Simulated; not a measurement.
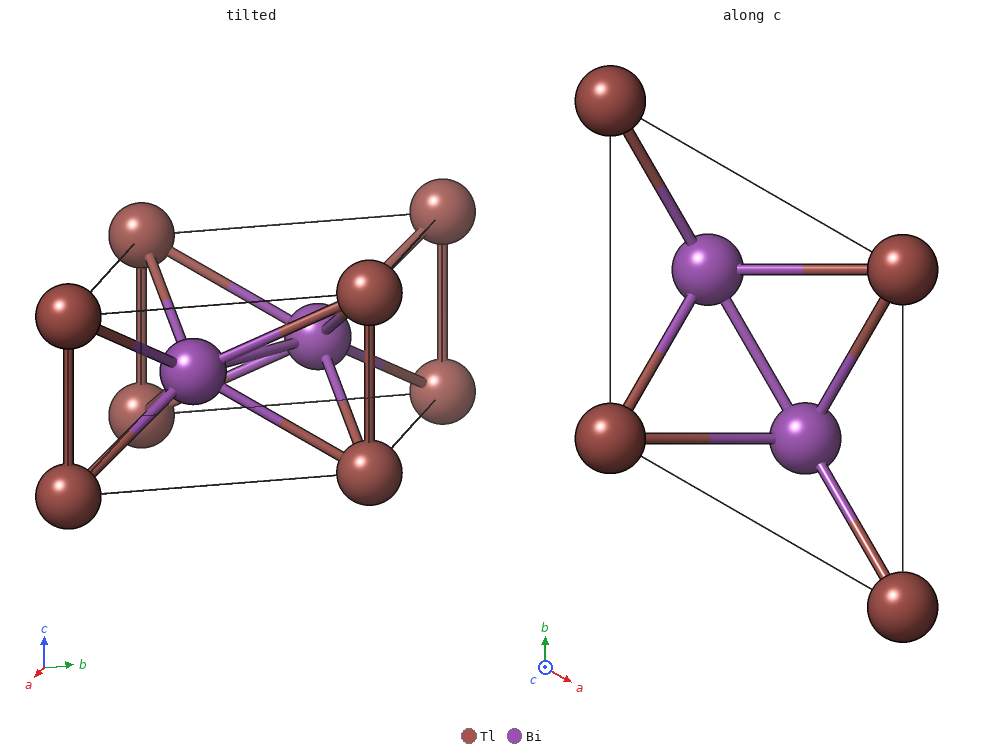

Structure drawing (ball-and-stick), viewed slightly off an axis and along the c axis. Lines trace the edges of the conventional unit cell. Cell: a = 5.63 Å, b = 5.63 Å, c = 3.34 Å, α = 90.00°, β = 90.00°, γ = 120.00°.

The structure was taken from a structure listed in the Materials Project. Earlier steps of the study may have refined or changed the cell and positions. It was the input of a calculation with the program.

What structure is drawn here?

The stoichiometry is TlBi2. Space group P6/mmm (No. 191), lattice primitive hexagonal. The structure is of the kind named AlB₂ type. The cell holds 3 atoms (1 Tl, 2 Bi), Z = 1. Tl bonds to twelve Bi and two Tl (about 3.7 Å to Bi, 3.3 Å to Tl). Around each Bi lie six Tl and five Bi (about 3.7 Å to Tl, 3.2 to 3.3 Å to Bi). The bonds build a three-dimensional framework.

Level of theory and settings: unnamed code, DFT PBEsol, scalar-relativistic, plane waves, PAW, an energy cutoff of 420 eV, a 12×12×12 sampling of the Brillouin zone, Gaussian smearing of 0.1 eV, no spin polarisation.

What does the calculation say: metal or gapped?

No gap: in this calculation bands cross the Fermi level.

State the Bader charges by element.

Tl +0.07 e; Bi -0.03 e.

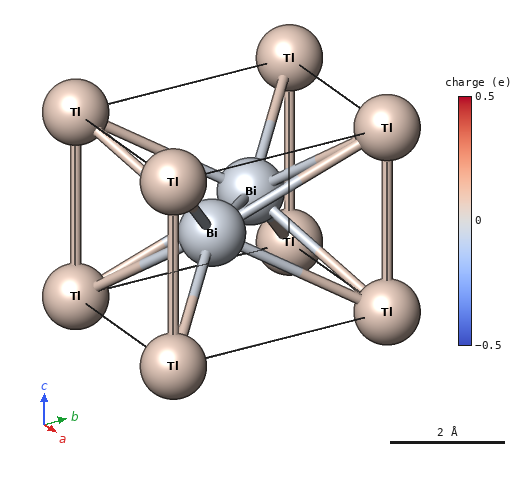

The atoms coloured by those charges. The run's cell of 3 atoms is drawn.

Is this an equilibrium geometry for the method given?

Yes. All forces vanish to within 0.01 eV/Å. The pressure is 0.0 GPa, close to zero.

Time and hardware: a run of the PBEsol single point behind this (3 atoms in its input) took 2.5 min on one thread of Intel Xeon at 2.5 GHz (Skylake/Cascade Lake), with a peak memory of 0.81 GiB. Launch command: `dft run input.yaml --threads 1 --pin off --max-ram 2560MiB --backend cpu --events-out ev --progress --plain --runs-dir out`. The host was shared with other jobs. The program was a development build.
